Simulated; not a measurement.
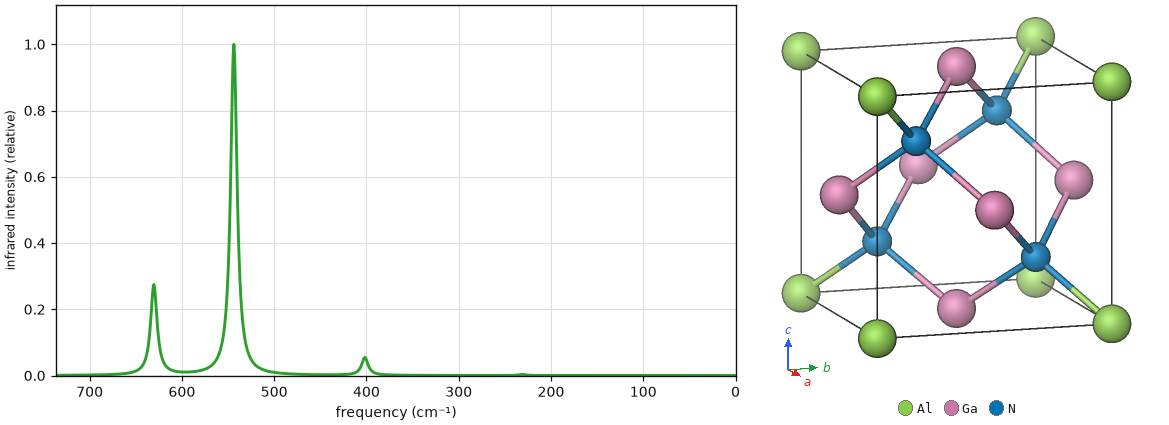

Infrared spectrum of the zone-centre phonons for AlGa₃N₄, space group P-43m (No. 215). Lines are broadened by Lorentzians of 8.4 cm⁻¹ full width; the spectrum is scaled to its strongest line. These are zero-field (TO) frequencies; inactive modes don't show. The conventional cell is drawn beside the plot.

The strongest infrared line is at 543.7 cm⁻¹, followed by 630.4 (27 % of it).

Calculation: infrared-active and silent optical phonons at the zone centre of an insulator with atoms at rest in the given cell, intensity summed over the level, zero macroscopic field, imaginary frequencies are negative; PAW. Level: PBEsol, no spin polarisation.

wave cutoff 420 eV; k mesh 6×6×6; occupations fixed; volume relative to the relaxed cell 1.02.

The given structure:
```
CELL_PARAMETERS angstrom
4.49716 0.00000 0.00000
0.00000 4.49716 0.00000
0.00000 0.00000 4.49716
ATOMIC_POSITIONS crystal
Al 0.00000 0.00000 0.00000
Ga 0.50000 0.50000 0.00000
Ga 0.50000 0.00000 0.50000
Ga 0.00000 0.50000 0.50000
N 0.75502 0.75502 0.24498
N 0.75502 0.24498 0.75502
N 0.24498 0.75502 0.75502
N 0.24498 0.24498 0.24498
```

Caveats: response not fully shown to be converged on the k mesh.

Run time: the PBEsol phonon run behind this took 98 s of wall time on 2 threads of Intel Xeon 6975P-C (Granite Rapids), with a peak memory of 1.9 GiB. Command: `dft run input.yaml --threads 2 --pin off --max-ram 6144MiB --backend cpu --events-out ev --progress --plain --runs-dir out`. The host was shared with other jobs. The program was a development build.
